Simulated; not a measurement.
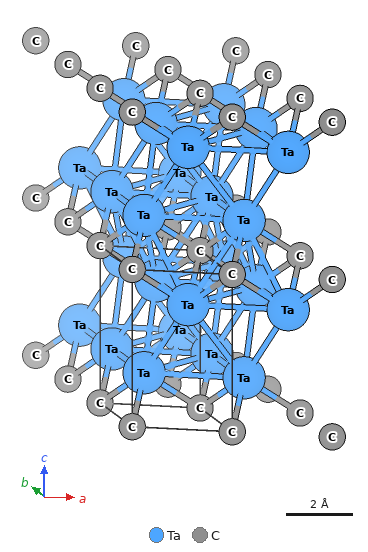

This is solid Ta$_{2}$C (set up in P-3m1). Style: ball-and-stick. Shown: the cell of the calculation, repeated 2 × 3 × 2 with one cell outlined, slightly off an axis.

The calculation used an electronic-structure code, DFT PBE, scalar-relativistic, plane waves, PAW. (plane-wave cutoff 420 eV; k-point mesh 15 × 15 × 8; occupations gaussian; smearing width 0.1 eV; no spin polarisation)

The variant: The crystal is put under a hydrostatic pressure of 20 GPa. Cell and atoms are relaxed at that pressure.

> Predict the response.

The volume changes by −6.5 %, with a = b 3.122 → 3.051 Å (−2.3 %), c 4.962 → 4.857 Å (−2.1 %). The largest moves relative to the cell, 0.015 Å, are those of Ta atoms. C stays in place. Among the bonded contacts that change: Ta–Ta 3.043 → 2.953 Å, Ta–Ta 3.122 → 3.051 Å, Ta–Ta 3.090 → 3.048 Å, C–Ta 2.196 → 2.156 Å. The space group stays P-3m1 (No. 164). Energy change: +53.4 meV per atom. Pressure: 0.0 GPa before, 20.0 GPa after.

The changed structure in the same view:

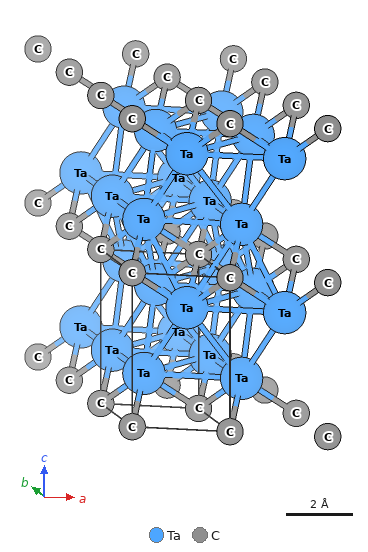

Run times: of two of the runs behind this (inputs of 3 atoms), the shorter took 32 s of wall time and the longer 67 s, on one thread of Intel Xeon Platinum 8488C (Sapphire Rapids), where recorded. Of these: PBE cell relaxation, 67 s. Some hosts were shared, so the times are rough. The program was a development build.
